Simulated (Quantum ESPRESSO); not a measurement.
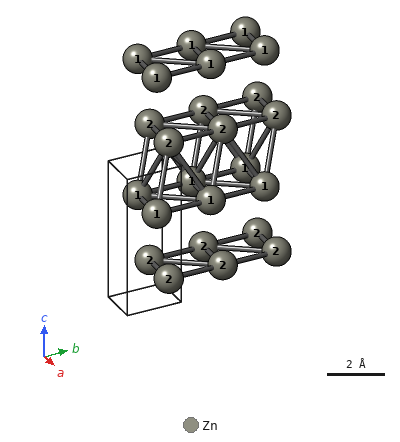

The input geometry (ball-and-stick view of the cell of the calculation, repeated 2 × 3 × 2, seen slightly off an axis; atoms are numbered from 1 in the order of the input). An atom can appear more than once, as a periodic image. Near neighbours in the periodic cell (some may lie outside the picture): Zn has 9 Zn at 2.67 to 2.71 Å.

## Geometry relaxation, with input and output: Zn

The run: geometry relaxation of Zn (2 atoms in the cell). Method and program: Kohn-Sham DFT of a periodic cell, BLYP, SSSP 1.3 efficiency PBE, no spin polarisation (Quantum ESPRESSO 7.5).

The structure derives from an entry of the Crystallography Open Database.

## Input file
```python
import numpy as np
from ase.calculators.espresso import Espresso, EspressoProfile
from ase.io import read

atoms = read('POSCAR')

input_data = {
    'control': {'calculation': 'scf', 'prefix': 'pwscf', 'outdir': './tmp', 'tprnfor': True, 'tstress': True, 'disk_io': 'low'},
    'system': {'ecutwfc': 55.0, 'ecutrho': 440.0, 'nbnd': 28, 'input_dft': 'blyp', 'occupations': 'smearing', 'smearing': 'fd', 'degauss': 0.01469973},
    'electrons': {'conv_thr': 4e-10, 'electron_maxstep': 120, 'mixing_beta': 0.5},
}
pseudopotentials = {'Zn': 'Zn_pbe_v1.uspp.F.UPF'}
profile = EspressoProfile(command='pw.x', pseudo_dir='pseudo')
dft = Espresso(profile=profile, input_data=input_data, pseudopotentials=pseudopotentials, kpts=(6, 6, 3), koffset=(0, 0, 0))
atoms.calc = dft

from ase.optimize import LBFGS
done = LBFGS(atoms, trajectory='opt.traj').run(fmax=0.02, steps=30)
print('converged', done)
print(f'energy {atoms.get_potential_energy():.8f} eV')
print('forces (eV/A)')
print(np.round(atoms.get_forces(), 6))
print('stress (eV/A^3, Voigt)')
print(np.round(atoms.get_stress(), 8))
print(f'Fermi level {dft.get_fermi_level():.4f} eV')
```

## File POSCAR
```
Zn
1.0
    2.6700000000      0.0000000000      0.0000000000
   -1.3350000000      2.3122878281      0.0000000000
    0.0000000000      0.0000000000      4.9660000000
Zn
2
Direct
    0.6541600000      0.3141430000      0.8085440000
    0.3356730000      0.6494480000      0.2531850000
```

Machine: 1 thread of AMD EPYC (Zen 3), 24 GiB of memory available, shared host.

Run as:
```bash
OMP_NUM_THREADS=1 python run.py
```

## Output
```
Step          Energy          fmax
LBFGS:    0   -12555.172805        0.937125
LBFGS:    1   -12555.196588        0.839138
LBFGS:    2   -12555.298911        0.063158
LBFGS:    3   -12555.299506        0.007473
converged True
energy -12555.29950626 eV
forces (eV/A)
[[ 0.007372  0.000562 -0.001083]
 [-0.007372 -0.000562  0.001083]]
stress (eV/A^3, Voigt)
[-2.188337e-02 -2.152070e-02 -6.185628e-02  0.000000e+00  9.200000e-07
 -1.184420e-03]
Fermi level 14.1210 eV
```

## Trajectory as extended XYZ (Å, eV, eV/Å), 4 frames, from step=0 to step=3
```
2
Lattice="2.6700 0.0000 0.0000 -1.3350 2.3123 0.0000 0.0000 0.0000 4.9660" Properties=species:S:1:pos:R:3:forces:R:3 step=0 energy=-12555.17281
Zn    1.3272    0.7264    4.0152    0.0177   0.0013  -0.9370
Zn    0.0292    1.5017    1.2573   -0.0177  -0.0013   0.9370
2
Lattice="2.6700 0.0000 0.0000 -1.3350 2.3123 0.0000 0.0000 0.0000 4.9660" Properties=species:S:1:pos:R:3:forces:R:3 step=1 energy=-12555.19659
Zn    1.3275    0.7264    4.0018    0.0157   0.0012  -0.8390
Zn    0.0290    1.5017    1.2707   -0.0157  -0.0012   0.8390
2
Lattice="2.6700 0.0000 0.0000 -1.3350 2.3123 0.0000 0.0000 0.0000 4.9660" Properties=species:S:1:pos:R:3:forces:R:3 step=2 energy=-12555.29891
Zn    1.3296    0.7266    3.8872    0.0075   0.0006  -0.0627
Zn    0.0268    1.5015    1.3853   -0.0075  -0.0006   0.0627
2
Lattice="2.6700 0.0000 0.0000 -1.3350 2.3123 0.0000 0.0000 0.0000 4.9660" Properties=species:S:1:pos:R:3:forces:R:3 step=3 energy=-12555.29951
Zn    1.3299    0.7266    3.8779    0.0074   0.0006  -0.0011
Zn    0.0266    1.5015    1.3946   -0.0074  -0.0006   0.0011
```

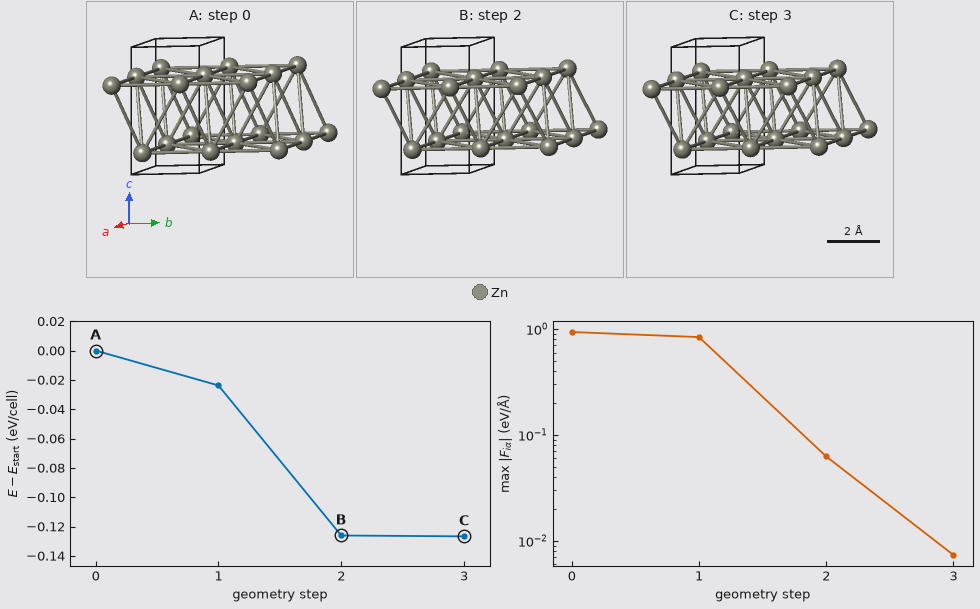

Frames of the relaxation (ball-and-stick view of the cell of the calculation, repeated 3 × 3 × 1, seen slightly off an axis) above the curves, on which the letters mark them (steps are counted from 0).

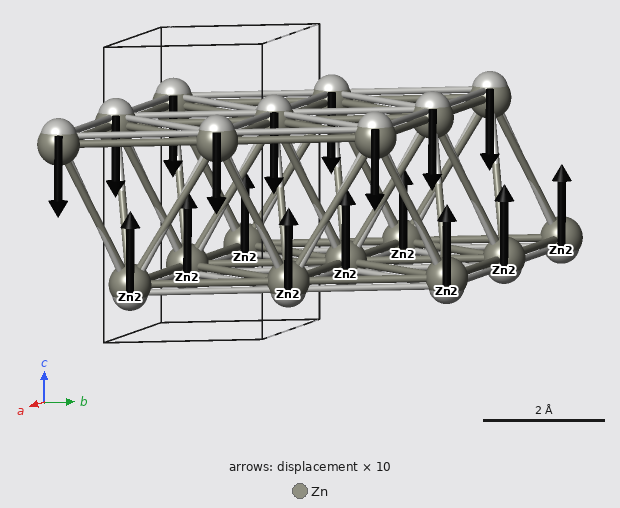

Start (faint) and end (solid) with the displacements as black arrows, magnified 10 times (ball-and-stick view of the cell of the calculation, repeated 3 × 3 × 1, seen slightly off an axis). The largest moves, 0.14 Å, are those of Zn1 and Zn2. The lattice vectors keep their values. Among the contacts that change: Zn1–Zn2 3.176 → 2.939 Å. The space group (tolerance 0.01 Å) goes from P-1 (No. 2) to P2_1/m (No. 11). After 3 geometry steps the energy has fallen by 0.127 eV per cell of the calculation. Largest force component: 0.94 eV/Å at the start, 0.0074 eV/Å at the end. (Atoms are counted from 1 in the order of the input.)

## Summary

- outcome: converged
- space group (tolerance 0.01 Å): P-1 (2) → P2₁/m (11)
- electrons treated: 40
- free energy: −12555.3006 eV
- Fermi energy: 14.121 eV
- gap on the k-point mesh: none (metallic)
- pressure: 5.62 GPa
- final volume: 30.66 Å³
- largest force (length of the vector) at the end: 0.007 eV/Å
- final cell: a = 2.670 Å, b = 2.670 Å, c = 4.966 Å, α = 90.00°, β = 90.00°, γ = 120.00°
- wall time: 97 s
- peak memory: 0.18 GiB

## Remarks

Settings noted for this run: width set to 0.2 (from 0.025). Further notes kept with the run: potentials made for another functional. Points of doubt noted for this run: coarse mesh; potentials made for another functional.
